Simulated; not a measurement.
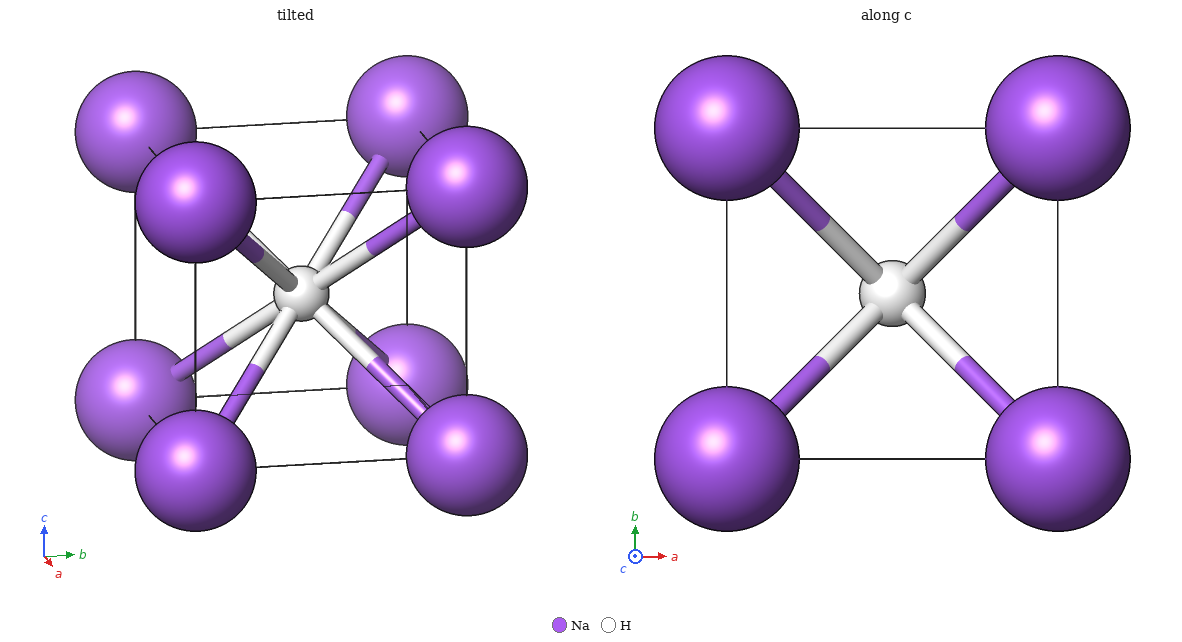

We look at a ball-and-stick model of the crystal slightly off an axis and along the c axis. Atoms at the boundary of the conventional unit cell (the box) are drawn once for each face, edge or corner they touch.

NaH, caesium chloride (CsCl, B2) type, space group Pm-3m (No. 221), a = 2.955 Å, b = 2.955 Å, c = 2.955 Å, α = 90.00°, β = 90.00°, γ = 90.00°. Origin of the cell: a structure listed in the Materials Project. Earlier steps of the study may have refined or changed the cell and positions. A calculation with the program used it as input.

This one geometry was computed with an electronic-structure code (DFT, plane waves, PAW) at three levels of theory: r2SCAN, PBE and PBEsol.

**How does the band gap change with the level of theory?**

PBEsol: a gap of 0.81 eV on the k-mesh; PBE: a gap of 1.03 eV on the k-mesh; r2SCAN: a gap of 1.59 eV on the k-mesh.

**Collect the results in a table.**

| level | cutoff (eV) | k-mesh of the run's cell | gap (eV) | pressure (GPa) |
| --- | --- | --- | --- | --- |
| r2SCAN | 500 | 10×10×10 | 1.59 | -0.6 |
| PBE | 420 | 10×10×10 | 1.03 | 0.2 |
| PBEsol | 420 | 10×10×10 | 0.81 | -0.4 |

Gaps are taken on the k-mesh or band path of each run.

Wall times with 2 atoms in the input: PBE single point, 1.3 s; PBEsol single point, 1.4 s; r2SCAN single point, 4.2 s. They ran on one thread (processor not recorded). Each time covers all that its run computed. The program was a development build.
